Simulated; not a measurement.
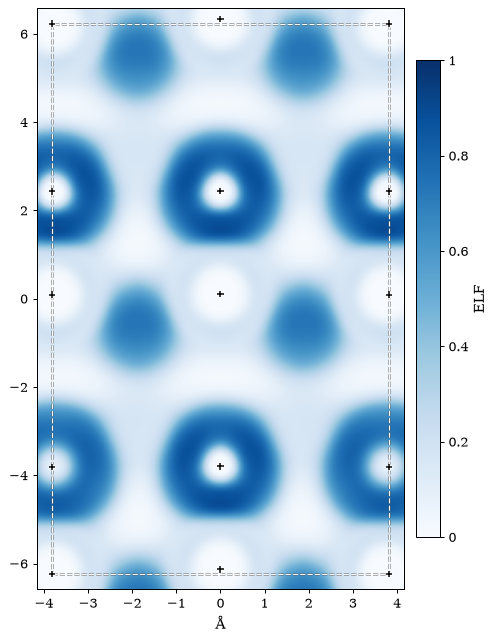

The electron localisation function on a plane through atoms (crosses mark nuclei in the plane).

These are results of DFT, PBE, plane-wave PAW, default files, scalar-relativistic, not measurements.

Candidates:
A. BI$_{3}$, a = 6.99 Å, b = 6.99 Å, c = 7.36 Å, α = 90.00°, β = 90.00°, γ = 120.00°. Space group P6₃/m.
B. BN, a = 2.50 Å, b = 2.50 Å, c = 7.37 Å, α = 90.00°, β = 90.00°, γ = 120.00°. Space group P6₃/mmc; a structure from a database of computed crystals, not necessarily the ambient phase; computed pressure about 3 GPa in this cell.
C. Zn$_{16}$SeS$_{15}$ (cell with a defect), a = 7.62 Å, b = 7.62 Å, c = 12.47 Å, α = 90.00°, β = 90.00°, γ = 120.00°. Computed pressure about 3 GPa in this cell.

Which candidate gave the map?

Candidate C: Zn$_{16}$SeS$_{15}$ on the (100) plane of the calculation cell, which holds Zn, Se and S. Zn–S (2.34 Å): the ELF peaks at about 0.90 in the valence shell of S, 0.9 Å from its nucleus, and is about 0.55 at the midpoint. Zn–Se (2.42 Å): the ELF is about 0.60 at the midpoint.

Run times: 3 timed runs behind this (inputs of 4 to 32 atoms) needed 1.5 s to 6.5 min of wall time each, on 1 to 4 threads of Arm Neoverse V1 or Intel Xeon Platinum 8375C (Ice Lake). The hosts were shared with other jobs. The program was a development build.
